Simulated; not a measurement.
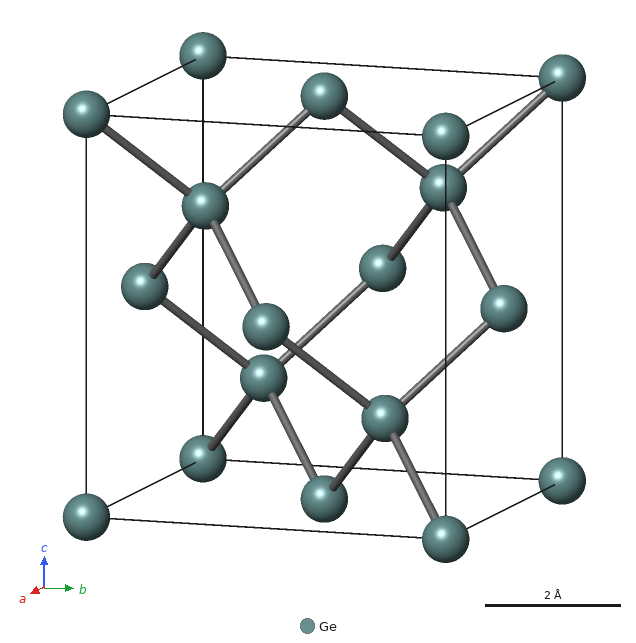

Ball-and-stick drawing of the structure, looking slightly off an axis. Lines trace the edges of the conventional unit cell.

Unit-cell dimensions: a = 5.233 Å, b = 5.658 Å, c = 6.082 Å, α = 90.00°, β = 90.00°, γ = 90.00°.

The composition is Ge.

> Identify the Bravais lattice.

Face-centred orthorhombic.

> State the space group and its number.

Fddd (No. 70), with Ge on 8a.

> What surrounds each Ge atom?

Four Ge in a distorted tetrahedral arrangement at about 2.5 Å.

> Is the bonded network molecular, chain-like, layered or three-dimensional?

The bonds build a three-dimensional framework.

The structure was taken from a measured structure from the Crystallography Open Database. The cell was then strained or its atoms displaced on purpose. The program was used for an electronic-structure calculation on it.

Time and hardware: the PBE single point behind this (2 atoms in its input) took 16 s (wall time) on one thread of AMD EPYC 7R43 (Zen 3), with a peak memory of 0.6 GiB. The host was shared, so the time is rough. The program was a development build.
